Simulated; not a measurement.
LaP

Input file:

```
crystal:
  lattice:
    - [0.0, 3.042625, 3.0125]
    - [3.042625, 0.0, 3.0125]
    - [3.042625, 3.042625, 0.0]
  atoms:
    - { symbol: La, position: [0.0, 0.0, 0.0] }
    - { symbol: P, position: [0.5, 0.5, 0.5] }
kpoints:
  mp_grid: { grid: [10, 10, 10] }
scf:
  occupations: { method: fermi_dirac, width: 0.03 }
hamiltonian:
  xc: lda
  pseudopotentials: { kind: paw }
output:
  forces: true
  stress: true
  eigenvalues: true
  efg: { contact_densities: true }
  write_density: true
  write_potential: true
  elf: true
  volumetric_format: npy
```

Launched as:

```sh
dft run input.yaml --threads 1 --pin off --max-ram 3072MiB --backend cpu --events-out ev --progress --plain --runs-dir out
```

Below, planes, directions and counts refer to the conventional cell (a = 4.30 Å, b = 4.30 Å, c = 6.03 Å, α = 90.00°, β = 90.00°, γ = 90.00°).

Space group I4/mmm; changed on purpose from its base cell (equal xx and yy strain of +1 %, PAW files); computed pressure about −5 GPa in this cell.

All numbers below come from an electronic-structure code, DFT, LDA, PAW with the program's default frozen-core files, scalar-relativistic.

The density is the valence pseudo-density of a PAW calculation; it isn't the true density close to the nuclei.

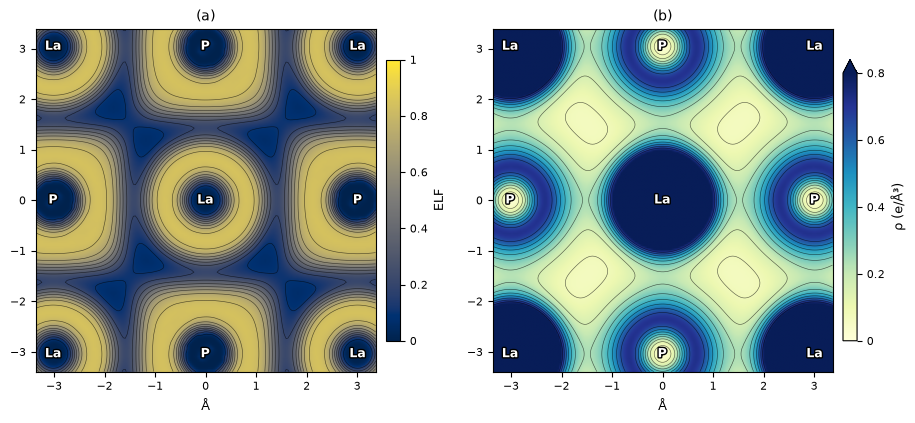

Figure 1. (a) ELF; (b) valence charge density (pseudo) on the (110) plane of the conventional cell.

Q: Read the bonding off the picture.

A: The section cuts through La and P sites.
La–P (3.01 Å): ρ at the midpoint is about 0.24 e/Å³; the ELF peaks at about 0.85 in the valence shell of P, 0.9 Å from its nucleus, and drops to about 0.20 between the two atoms.
Between the atoms the lowest density in this plane is 0.06 e/Å³.
The features right at La lie inside the PAW spheres, where the map follows smoothed inner orbitals and isn't to be read closely.

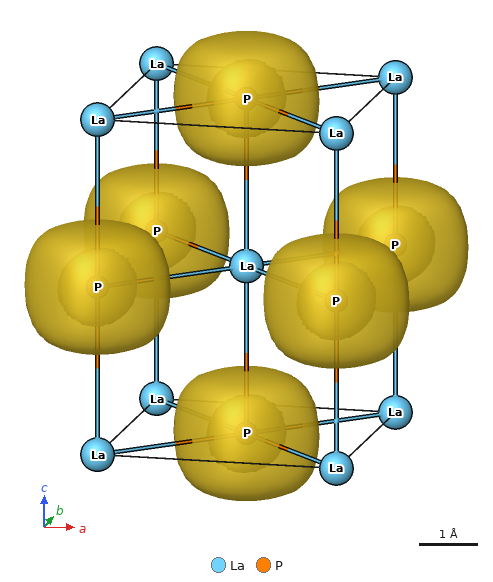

Figure 2. Isosurface of the ELF at 0.75 (yellow), seen slightly off an axis. Only the valence region is drawn (cores and ρ < 0.01 e/Å³ removed). Sticks mark near contacts.

Q: Where are the electrons localised?

A: The ELF exceeds this value in two regions wrapped around P (the valence shell of each), counted in one cell of 4 atoms. Any copies at cell faces, edges or corners count once.

Q: Does the calculation make it a metal, or give it a gap?

A: It has no gap at the Fermi level at this level of theory.

Run time: the run behind this (2 atoms in its input) took 6 s on one thread of Arm Neoverse V2, with a peak memory of 0.43 GiB. The host was shared, so the time is rough. The program was a development build.
